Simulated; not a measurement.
**Ta₂N: a changed input and its effect**

System: Ta₂N (P1, 3 atoms in the cell).
Method of run 1: DFT PBE, scalar-relativistic, plane waves, PAW, no spin polarisation.

The structure derives from a Materials Project entry. Text and figures count atoms from 1; the logs count them from 0 in places.

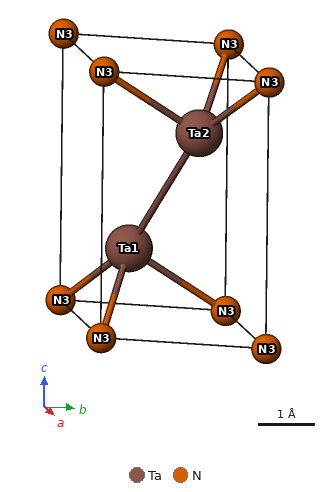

The structure as given in the input (ball-and-stick view of the reduced cell, seen slightly off an axis; atoms are numbered from 1 in the order of the input). An atom can appear more than once, as a periodic image. Near neighbours in the periodic cell (some may lie outside the picture): Ta has 3 N at 2.10 to 2.25 Å and 12 Ta at 2.92 to 3.16 Å; N has 6 Ta at 2.10 to 2.25 Å.

**Input, run 1**
```yaml
crystal:
  lattice:
    - [2.9138466106, 0.0677795395, 0.0666070263]
    - [-1.3982245023, 2.7005159753, -0.0059635902]
    - [0.1048543988, 0.0496973537, 5.0139862605]
  atoms:
    - { symbol: Ta, position: [0.6727220902, 0.3324202913, 0.7467776409] }
    - { symbol: Ta, position: [0.3333761573, 0.66559597, 0.2528670834] }
    - { symbol: "N", position: [-0.0060982475, 0.0019837387, 0.0003552757] }
basis:
  ecutwfc: 420
kpoints:
  mp_grid: { grid: [12, 12, 8] }
hamiltonian:
  xc: pbe
scf:
  occupations: { method: gaussian, width: 0.15 }
output:
  forces: true
  stress: true
  eigenvalues: true
  write_density: true
  write_potential: true
  elf: true
  volumetric_format: npy
```

Launched with:
```bash
dft run input.yaml --threads 2 --pin off --max-ram 5120MiB --backend cpu --events-out ev --progress --plain --runs-dir out
```

Hardware: 2 threads of Arm Neoverse V1, 24 GiB of memory available, shared host.

**Output, shortened to warnings, some set-up lines, iterations and results (run 1)**
```
Basis set: ecut = 420 eV, 775 PW (Γ), exchange–correlation on 40×48×72 points (8 copies of the dense FFT grid, shifted against one another)
Symmetry: 1 space group operations
k-points: 580 of 1152 (time reversal used)
Initial density: superposition of atomic densities (neutral atoms: chi_scale 0, normalization atom), corrected by the library's trained network
[...]
SCF iter   1: F=—  HF=-20250.656081 eV  |F-HF|=—  |Δ(HF+E_count)|=         —  Δρ=5.94e-3  dr2=1.21e-2  ethr=1.77e-3  ⟨swp⟩=5.0  Hψ=50879  notcnv=0
SCF iter   2: F=—  HF=-20250.654166 eV  |F-HF|=—  |Δ(HF+E_count)|=   1.92e-3  Δρ=3.39e-3  dr2=3.64e-3  ethr=3.91e-5  ⟨swp⟩=1.0  Hψ=16241  notcnv=0
SCF iter   3: F=—  HF=-20250.653749 eV  |F-HF|=—  |Δ(HF+E_count)|=   4.17e-4  Δρ=1.06e-3  dr2=6.01e-4  ethr=1.17e-5  ⟨swp⟩=2.3  Hψ=14190  notcnv=0
SCF iter   4: F=—  HF=-20250.653640 eV  |F-HF|=—  |Δ(HF+E_count)|=   1.09e-4  Δρ=2.49e-4  dr2=2.22e-5  ethr=1.94e-6  ⟨swp⟩=2.0  Hψ=15251  notcnv=0
SCF iter   5: F=—  HF=-20250.653657 eV  |F-HF|=—  |Δ(HF+E_count)|=   1.65e-5  Δρ=4.21e-5  dr2=9.84e-7  ethr=7.16e-8  ⟨swp⟩=2.4  Hψ=15111  notcnv=0
SCF iter   6: F=-20250.653657 eV  HF=-20250.653657 eV  |F-HF|=2.98e-8  |Δ(HF+E_count)|=   1.31e-7  Δρ=1.13e-5  dr2=6.19e-8  ethr=3.23e-10  ⟨swp⟩=10.5  Hψ=83328  notcnv=0
SCF 1 converged in 6 iterations: F = -20250.653657 eV  dr2 = 6.19e-8
SCF converged after 6 iterations
Free energy (F): -20250.653657 eV
Harris-Foulkes:  -20250.653657 eV  (|F-HF|=2.98e-8)
Internal energy: -20250.639870 eV  (E = F + TS)
E sigma→0 (E₀):  -20250.646763 eV
Entropy (-TS):   -0.013786 eV (-4.595 meV/atom)
Fermi energy:    20.042895 eV
--- Per-component energies (eV) ---
  E_band       = -165.553064
  E_kinetic    = 867.455701
  E_local      = -1237.512213  (includes V_loc(G=0)·N_el)
  E_nonlocal   = 74.194732
  E_hartree    = 431.708088
  E_xc         = -498.986423
  E_vxc        = -487.168608  (∫ρ·V_xc dr)
  E_paw        = -16921.082290  (= ΣΔE_a)
  E_vpaw       = -245.936982  (= ΣTr[D̂ρ^β])
  E_aug_tail   = 0.000414  (compensation charges beyond the density's cutoff)
  E_ewald      = -2966.417879
  E_smearing   = -0.013786  (= −TS)
  E_closure    = -0.000000  (closes the sum)
  Σ components = -20250.653657   (vs F -20250.653657, Δ=0.00e0)
--- Forces (eV/Å), atoms counted from 1 ---
  atom   1  Ta    -0.17710122     0.28999468    -0.91313445
  atom   2  Ta    -0.37593390    -0.20401571     0.91180319
  atom   3  N      0.55303402    -0.08597815     0.00135301
  max |Σ_I F_I| component: 2.17e-5 eV/Å
--- Stress (GPa, compression-positive) ---
       24.947704      -3.745075      -3.160636
       -3.745075      -2.074682      -7.692509
       -3.160636      -7.692507       1.487650
  P = ⅓ Tr σ = 8.1202 GPa (81.202 kbar)
```

The input of run 2 differs as follows (lines with − go, lines with + come):
```diff
-    - [2.9138466106, 0.0677795395, 0.0666070263]
-    - [-1.3982245023, 2.7005159753, -0.0059635902]
-    - [0.1048543988, 0.0496973537, 5.0139862605]
+    - [3.1055646959, 3.65317e-05, -0.0001474971]
+    - [-1.5527526695, 2.6896438953, 4.74608e-05]
+    - [0.0001279762, 0.0001211246, 4.8720576683]
-    - { symbol: Ta, position: [0.6727220902, 0.3324202913, 0.7467776409] }
-    - { symbol: Ta, position: [0.3333761573, 0.66559597, 0.2528670834] }
-    - { symbol: "N", position: [-0.0060982475, 0.0019837387, 0.0003552757] }
+    - { symbol: Ta, position: [0.6666717916, 0.3333404811, 0.7459103681] }
+    - { symbol: Ta, position: [0.3333301524, 0.6666591589, 0.2540894267] }
+    - { symbol: "N", position: [-1.9441e-06, 3.6e-07, 2.052e-07] }
+  precision: f64
+  eigensolver: { kind: davidson }
+  initial_density: { chi_scale: 0.0 }
-  write_density: true
-  write_potential: true
-  elf: true
-  volumetric_format: npy
```

What does this change do to the results?

With the same functional and potentials, run 2 lies 88.7 meV per atom lower. The pressure goes from 8.12 to −0.03 GPa. The largest force goes from 1.007 to 0.004 eV/Å. The volume per atom goes from 13.30 to 13.57 Å³. The SCF takes 8 iterations against 6. The plane waves at Γ go from 775 to 773. On the same kind of shared host run 2 took about 0.64 times as long. The two runs start from different initial densities, which also moves the count.

**Output, shortened to warnings, some set-up lines, iterations and results (run 2)**
```
Warning: the atoms were moved onto the symmetric positions of the space group found under crystal.symmetry.tolerance 1.0e-5 (fractional; no operation is sought that the atoms, as they stand in a round, miss by more than twice it, and no atom is moved by as much as it), and the run uses the moved positions. Before a round's move an operation carried an atom to 1.35e-5 Å from where it should land, …
Warning: 4 symmetry operations that the atoms keep within the bar at which the run's group was sought (crystal.symmetry.tolerance 1.0e-5, or twice it) were not taken beside the 2 unitary ones that the detection took (of a slab, those that keep its plane). If the more symmetric cell is meant, write the vectors of crystal.lattice to more decimals, or, with the positions in fractional coordinates, …
Basis set: ecut = 420 eV, 773 PW (Γ), exchange–correlation on 48×48×72 points (8 copies of the dense FFT grid, shifted against one another)
Symmetry: 2 space group operations
k-points: 580 of 1152
Initial density: superposition of atomic densities (chi_scale 0, normalization cell)
[...]
SCF iter   1: F=—  HF=-20252.448122 eV  |F-HF|=—  |Δ(HF+E_count)|=         —  Δρ=1.13e-1  dr2=6.38e0  ethr=1.00e-1  ⟨swp⟩=3.2  Hψ=30329  notcnv=0
SCF iter   2: F=—  HF=-20250.997874 eV  |F-HF|=—  |Δ(HF+E_count)|=    1.45e0  Δρ=3.64e-2  dr2=4.03e-1  ethr=1.38e-3  ⟨swp⟩=4.3  Hψ=54275  notcnv=0  defer=490
SCF iter   3: F=—  HF=-20250.935816 eV  |F-HF|=—  |Δ(HF+E_count)|=   6.21e-2  Δρ=1.97e-2  dr2=1.07e-1  ethr=1.30e-3  ⟨swp⟩=3.4  Hψ=25081  notcnv=0  defer=177
SCF iter   4: F=—  HF=-20250.919801 eV  |F-HF|=—  |Δ(HF+E_count)|=   1.60e-2  Δρ=2.18e-3  dr2=2.12e-3  ethr=3.45e-4  ⟨swp⟩=3.2  Hψ=25636  notcnv=0  defer=112
SCF iter   5: F=—  HF=-20250.919918 eV  |F-HF|=—  |Δ(HF+E_count)|=   1.17e-4  Δρ=8.34e-4  dr2=5.33e-4  ethr=6.84e-6  ⟨swp⟩=4.3  Hψ=27388  notcnv=0  defer=53
SCF iter   6: F=—  HF=-20250.919813 eV  |F-HF|=—  |Δ(HF+E_count)|=   1.06e-4  Δρ=1.19e-4  dr2=1.84e-5  ethr=1.72e-6  ⟨swp⟩=3.1  Hψ=23649  notcnv=0  defer=32
SCF iter   7: F=—  HF=-20250.919818 eV  |F-HF|=—  |Δ(HF+E_count)|=   5.64e-6  Δρ=4.10e-5  dr2=5.78e-7  ethr=5.94e-8  ⟨swp⟩=4.1  Hψ=26587  notcnv=0  defer=19
SCF iter   8: F=-20250.919818 eV  HF=-20250.919818 eV  |F-HF|=1.12e-8  |Δ(HF+E_count)|=   8.44e-8  Δρ=4.89e-6  dr2=1.73e-8  ethr=1.86e-9  ⟨swp⟩=3.6  Hψ=26207  notcnv=0  …
SCF 1 converged in 8 iterations: F = -20250.919818 eV  dr2 = 1.73e-8
  Residual-converged pass: ⟨swp⟩=4.0  Hψ=31167  notcnv=0  max |occ|·‖R‖ = 6.5e-6 eV (tolerance 6.7e-6 eV)  dr2=1.77e-8  dr2_onsite=5.23e-10  max |Δocc| = 9.7e-9
SCF converged after 8 iterations
Free energy (F): -20250.919818 eV
Harris-Foulkes:  -20250.919818 eV  (|F-HF|=1.12e-8)
Internal energy: -20250.906883 eV  (E = F + TS)
E sigma→0 (E₀):  -20250.913350 eV
Entropy (-TS):   -0.012936 eV (-4.312 meV/atom)
Fermi energy:    19.661175 eV
--- Per-component energies (eV) ---
  E_band       = -177.821650
  E_kinetic    = 864.479973
  E_local      = -1247.222226  (includes V_loc(G=0)·N_el)
  E_nonlocal   = 73.554315
  E_hartree    = 431.417397
  E_xc         = -498.157425
  E_vxc        = -486.074704  (∫ρ·V_xc dr)
  E_paw        = -16920.616380  (= ΣΔE_a)
  E_vpaw       = -245.395141  (= ΣTr[D̂ρ^β])
  E_aug_tail   = 0.000400  (compensation charges beyond the density's cutoff)
  E_ewald      = -2954.362936
  E_smearing   = -0.012936  (= −TS)
  E_closure    = -0.000000  (closes the sum)
  Σ components = -20250.919818   (vs F -20250.919818, Δ=0.00e0)
--- Forces (eV/Å), atoms counted from 1 ---
  atom   1  Ta    -0.00013564    -0.00000557    -0.00419520
  atom   2  Ta     0.00013564     0.00000557     0.00419520
  atom   3  N      0.00000000     0.00000000     0.00000000
  max |Σ_I F_I| component: 0.00e0 eV/Å
--- Stress (GPa, compression-positive) ---
       -0.040766      -0.004532       0.004414
       -0.004532      -0.060463      -0.004643
        0.004414      -0.004643       0.021409
  P = ⅓ Tr σ = -0.0266 GPa (-0.266 kbar)
```

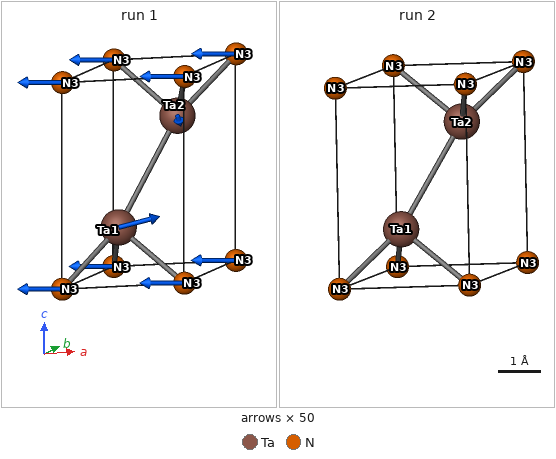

The two input geometries at one scale (ball-and-stick view of the reduced cell, seen slightly off an axis). The blue arrows on the first give the shifts of the atoms relative to the cell, with their mean removed, magnified 50 times. The atom that moves furthest relative to the cell is N3 (0.023 Å). Largest moves by element: N 0.023 Å, Ta 0.021 Å. (The mean shift of all atoms is removed.) The drawn cell changes as follows: a 2.915 → 3.106 Å (+6.5 %), b 3.041 → 3.106 Å (+2.1 %), c 5.015 → 4.872 Å (−2.9 %), α 89.8° → 90.0°, β 87.5° → 90.0°, γ 64.0° → 60.0°; the volume changes by +2.0 %. Among the contacts that change: Ta1–Ta1 2.915 → 3.106 Å, Ta1–Ta2 3.107 → 2.993 Å, Ta2–N3 2.103 → 2.179 Å, Ta1–N3 2.108 → 2.179 Å.

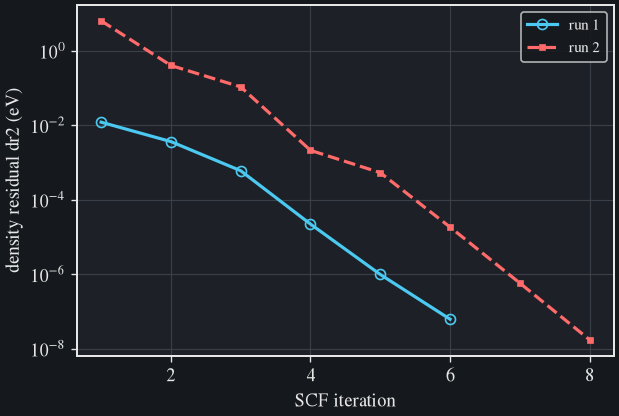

Convergence of the two runs: density residual dr2 against the SCF iteration. Run 1 takes 6 iterations in all, and run 2 takes 8.

**The two runs side by side**

| quantity | run 1 | run 2 |
| --- | --- | --- |
| outcome | converged | converged |
| free energy per atom (eV) | −6750.2179 | −6750.3066 |
| energy per atom, smearing taken to zero (eV) | −6750.2156 | −6750.3045 |
| gap on the mesh (eV) | 0.00 | 0.00 |
| pressure (GPa) | 8.12 | −0.03 |
| volume per atom (Å³) | 13.30 | 13.57 |
| largest force (eV/Å) | 1.007 | 0.004 |
| SCF iterations | 6 | 8 |
| irreducible k-points | 580 | 580 |
| plane waves at Γ | 775 | 773 |
| wall time (shared host) | 30 s | 19 s |

For both runs: Spin–orbit coupling is left out, which matters for Ta. The cell holds an odd number of electrons but the run has no spin polarisation. For run 2: Warnings: near-symmetries of the structure were not used; the structure was made exactly symmetric.
